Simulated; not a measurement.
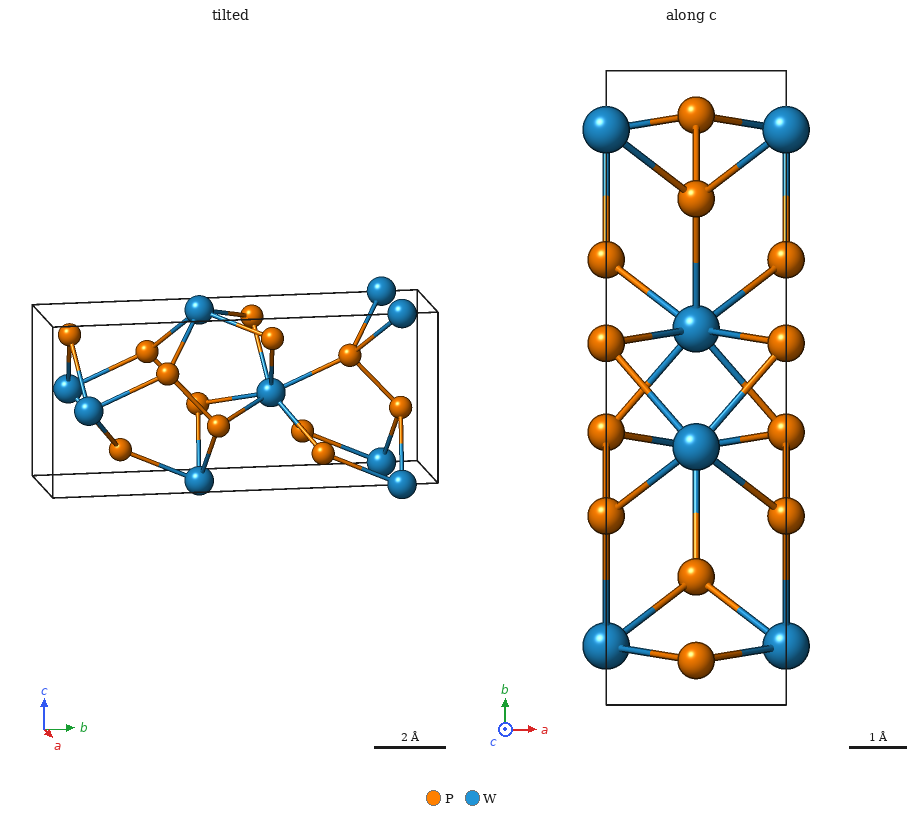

The figure gives a ball-and-stick picture of the atoms, viewed slightly off an axis and along the c axis. One conventional unit cell is outlined, and atoms on its boundary appear in each equivalent place.

Cell constants: a = 3.165 Å, b = 11.160 Å, c = 4.973 Å, α = 90.00°, β = 90.00°, γ = 90.00°.

Sticks join P–P up to 2.48 Å, P–W up to 3.13 Å (cut-off distances).

Find the formula by counting the atoms in the cell.

P2W. The cell holds 8 P, 4 W, counting shared atoms by their share.

What is the Hermann-Mauguin symbol of the space group?

Cmc2_1 (No. 36), with P on 4a, P on 4a and W on 4a.

How many neighbours does W have, and of what kind?

Each W has seven P at about 2.5 Å. Some metal-metal contacts may not be counted.

Provenance: a structure as deposited in the Crystallography Open Database. Earlier steps of the study, as a rule a relaxation of our own, may have changed the cell and positions, so they can lie some per cent off the listed ones. The program was used for an electronic-structure calculation on it.

A run of the PBEsol single point behind this (6 atoms in its input) took 35 s on 2 threads of Intel Xeon Platinum 8488C (Sapphire Rapids), with a peak memory of 0.7 GiB. Command: `dft run input.yaml --threads 2 --pin off --max-ram 5120MiB --backend cpu --events-out ev --progress --plain --runs-dir out`. The host was shared, and the program was a development build.
